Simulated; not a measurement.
**InHg: a failed or faulty run and its cure**

System: InHg (R-3m, 2 atoms in the cell).
Method of run 1: DFT, PBEsol, plane waves, PAW.

The structure derives from an entry of the Crystallography Open Database. Text and figures count atoms from 1; the logs count them from 0 in places.

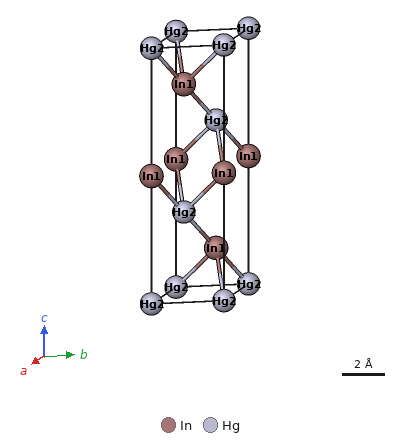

**Figure 1.** The structure as given in the input (ball-and-stick view of the cell 3 times as large as that of the calculation, set on its symmetry axes, seen slightly off an axis; atoms are numbered from 1 in the order of the input).

**Input, run 1**
```yaml
crystal:
  lattice:
    - [1.7688474547, 1.0212445541, 4.2142575255]
    - [-1.7688474547, 1.0212445541, 4.2142575255]
    - [0.0, -2.0424891083, 4.2142575255]
  atoms:
    - { symbol: INx, position: [0.5, 0.5, 0.5] }
    - { symbol: Hg, position: [0.0, 0.0, 0.0] }
basis:
  ecutwfc: 420
kpoints:
  mp_grid: { grid: [15, 15, 15] }
hamiltonian:
  xc: pbesol
scf:
  occupations: { method: gaussian, width: 0.15 }
  max_iter: 100
output:
  forces: true
  eigenvalues: true
  stress: true
```

Command:
```bash
dft run input.yaml --threads 1 --pin off --max-ram 2048MiB --backend cpu --events-out ev --progress --plain --runs-dir out
```

Hardware: 1 thread of Intel Xeon (Granite Rapids), 64 GiB of memory available, shared host.

**Output (run 1)**
```
Error: YAML parse error: error: line 7 column 17: `INx` is not an element symbol (H … Og, case-exact)
 --> <input>:7:17
  |
5 |     - [0.0, -2.0424891083, 4.2142575255]
6 |   atoms:
7 |     - { symbol: INx, position: [0.5, 0.5, 0.5] }
  |                 ^ `INx` is not an element symbol (H … Og, case-exact)
8 |     - { symbol: Hg, position: [0.0, 0.0, 0.0] }
9 | basis:
  |
```

Diagnose this run and give a change of the input that cures it.

This input holds a deliberate fault: an unknown element (`crystal.atoms[0].symbol`). The program refused the input: “YAML parse error: error: line 7 column 17: `INx` is not an element symbol (H … Og, case-exact) --> <input>:7:17 | 5 | - [0.0, -2.0424891083, 4.2142575255] 6 | atoms: 7 | - { symbol: INx, position: [0.5, 0.5, 0.5] } | ^ `INx` is not an element symbol (H … Og, case-exact) 8 | - { symbol: Hg, position: [0.0, 0.0, 0.0] } …”

A run of the same system that converges differs from this input as follows (lines with − go, lines with + come):
```diff
-    - { symbol: INx, position: [0.5, 0.5, 0.5] }
+    - { symbol: In, position: [0.5, 0.5, 0.5] }
-  max_iter: 100
```

**Output, shortened to warnings, some set-up lines, iterations and results (run 2)**
```
Basis set: ecut = 420 eV, 903 PW (Γ), exchange–correlation on 64×64×64 points (8 copies of the dense FFT grid, shifted against one another)
Symmetry: 12 space group operations
k-points: 344 of 3375
Initial density: superposition of atomic densities (neutral atoms: chi_scale 0, normalization atom), corrected by the library's trained network
[...]
SCF iter   1: F=—  HF=-19193.452370 eV  |F-HF|=—  |Δ(HF+E_count)|=         —  Δρ=3.93e-3  dr2=7.70e-3  ethr=1.77e-3  ⟨swp⟩=5.8  Hψ=31224  notcnv=0
SCF iter   2: F=—  HF=-19193.450374 eV  |F-HF|=—  |Δ(HF+E_count)|=   2.00e-3  Δρ=1.58e-3  dr2=1.56e-3  ethr=2.33e-5  ⟨swp⟩=2.5  Hψ=13753  notcnv=0
SCF iter   3: F=—  HF=-19193.449833 eV  |F-HF|=—  |Δ(HF+E_count)|=   5.41e-4  Δρ=5.25e-4  dr2=1.74e-4  ethr=4.73e-6  ⟨swp⟩=2.3  Hψ=10559  notcnv=0
SCF iter   4: F=—  HF=-19193.449792 eV  |F-HF|=—  |Δ(HF+E_count)|=   4.07e-5  Δρ=1.36e-4  dr2=1.07e-5  ethr=5.27e-7  ⟨swp⟩=2.5  Hψ=11330  notcnv=0  defer=1
SCF iter   5: F=—  HF=-19193.449791 eV  |F-HF|=—  |Δ(HF+E_count)|=   6.20e-7  Δρ=5.58e-5  dr2=1.21e-6  ethr=3.24e-8  ⟨swp⟩=2.0  Hψ=9429  notcnv=0  defer=1
SCF iter   6: F=-19193.449791 eV  HF=-19193.449791 eV  |F-HF|=2.95e-8  |Δ(HF+E_count)|=   2.47e-7  Δρ=1.18e-5  dr2=7.28e-8  ethr=3.03e-10  ⟨swp⟩=4.9  Hψ=31520  notcnv=0
SCF 1 converged in 6 iterations: F = -19193.449791 eV  dr2 = 7.28e-8
SCF converged after 6 iterations
Free energy (F): -19193.449791 eV
Harris-Foulkes:  -19193.449791 eV  (|F-HF|=2.95e-8)
Internal energy: -19193.440233 eV  (E = F + TS)
E sigma→0 (E₀):  -19193.445012 eV
Entropy (-TS):   -0.009558 eV (-4.779 meV/atom)
Fermi energy:    13.875767 eV
--- Per-component energies (eV) ---
  E_band       = -397.827507
  E_kinetic    = 848.498317
  E_local      = -3644.021160  (includes V_loc(G=0)·N_el)
  E_nonlocal   = 442.425802
  E_hartree    = 1531.440444
  E_xc         = -434.576163
  E_vxc        = -364.307446  (∫ρ·V_xc dr)
  E_paw        = -13882.412134  (= ΣΔE_a)
  E_vpaw       = -743.305809  (= ΣTr[D̂ρ^β])
  E_aug_tail   = 0.000932  (compensation charges beyond the density's cutoff)
  E_ewald      = -4055.360826
  E_core_change = 0.564554  (= ΣΔE_core)
  E_smearing   = -0.009558  (= −TS)
  E_closure    = 0.000000  (closes the sum)
  Σ components = -19193.449791   (vs F -19193.449791, Δ=0.00e0)
--- Forces (eV/Å), atoms counted from 1 ---
  atom   1  In     0.00000000     0.00000000    -0.00000000
  atom   2  Hg     0.00000000    -0.00000000     0.00000000
  max |Σ_I F_I| component: 1.68e-29 eV/Å
--- Stress (GPa, compression-positive) ---
        3.731548       0.000000       0.000000
        0.000000       3.731548      -0.000000
        0.000000      -0.000000       5.038104
  P = ⅓ Tr σ = 4.1671 GPa (41.671 kbar)
```

**The two runs side by side**

```tsv
quantity	run 1	run 2
outcome	refused	converged
free energy per atom (eV)	–	−9596.7249
gap on the mesh (eV)	–	0.00
pressure (GPa)	–	4.17
volume per atom (Å³)	–	22.84
largest force (eV/Å)	–	0.000
SCF iterations	–	6
irreducible k-points	–	344
plane waves at Γ	–	903
```

Notes on run 2: Spin–orbit coupling is left out, which matters for Hg.
